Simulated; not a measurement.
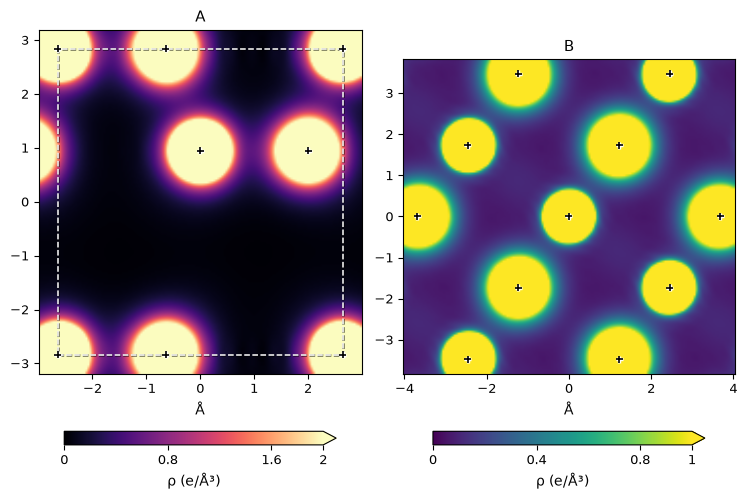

The valence electron density of 2 systems, each on a plane through atoms (crosses mark nuclei in the plane).

All numbers below come from DFT PBE, scalar-relativistic, plane waves, PAW.

System 1: MgO, the (100) plane of the calculation cell. Space group Fm-3m; a cell that goes back to a database of computed crystals (as listed there, or changed since), not necessarily the ambient phase.

```xyz
32
Lattice="4.2536 4.2536 4.2536 -4.2536 4.2536 -4.2536 -4.2536 -4.2536 4.2536" Properties=species:S:1:pos:R:3 pbc="T T T"
Mg   -4.2536    2.1268    2.1268
Mg    0.0000    4.2536    0.0000
Mg   -2.1268    2.1268    4.2536
Mg    0.0000    2.1268    2.1268
Mg    2.1268    4.2536    2.1268
Mg   -4.2536   -2.1268    2.1268
Mg    0.0000    0.0000    4.2536
Mg    2.1268    2.1268    4.2536
Mg    0.0000    0.0000    0.0000
Mg   -2.1268   -2.1268    4.2536
Mg   -2.1268    4.2536    2.1268
Mg   -4.2536    2.1268   -2.1268
Mg   -2.1268    4.2536   -2.1268
Mg   -4.2536    0.0000    0.0000
Mg   -2.1268    2.1268    0.0000
Mg   -2.1268    0.0000    2.1268
O     2.1268    2.1268    2.1268
O    -2.1268    4.2536    0.0000
O     0.0000    6.3804    0.0000
O    -2.1268    2.1268    2.1268
O     0.0000    4.2536    2.1268
O    -2.1268    2.1268   -2.1268
O    -2.1268    0.0000    4.2536
O     0.0000    2.1268    4.2536
O    -2.1268    0.0000    0.0000
O     0.0000    2.1268    0.0000
O     0.0000    0.0000    6.3804
O    -2.1268   -2.1268    2.1268
O     0.0000    0.0000    2.1268
O    -6.3804    0.0000    0.0000
O    -4.2536    2.1268    0.0000
O    -4.2536    0.0000    2.1268
```

System 2: ZnO, the (110) plane of the conventional cell. Space group P6₃mc; a cell that goes back to a database of computed crystals (as listed there, or changed since), not necessarily the ambient phase.

Q: Which map belongs to which system?

A: Panel A is system 2, ZnO: the plane holds Zn and O. Zn–O (2.00 Å): ρ is about 0.57 e/Å³ halfway. Panel B is system 1, MgO: the plane holds Mg and O. Mg–O (2.13 Å): ρ is about 0.32 e/Å³ halfway.

Wall times: PBE single point (32 atoms), 4.4 s; PBE cell relaxation (4 atoms), 17 s. They ran on 8 threads of Intel Xeon at 2.5 GHz (Skylake/Cascade Lake). Launch command: `dft run input.yaml --threads 8 --pin off --max-ram 16384MiB --backend cpu --events-out ev --progress --plain --runs-dir out`. The times give a sense of scale, and aren't a controlled comparison. The hosts were shared with other jobs. The program was a development build.
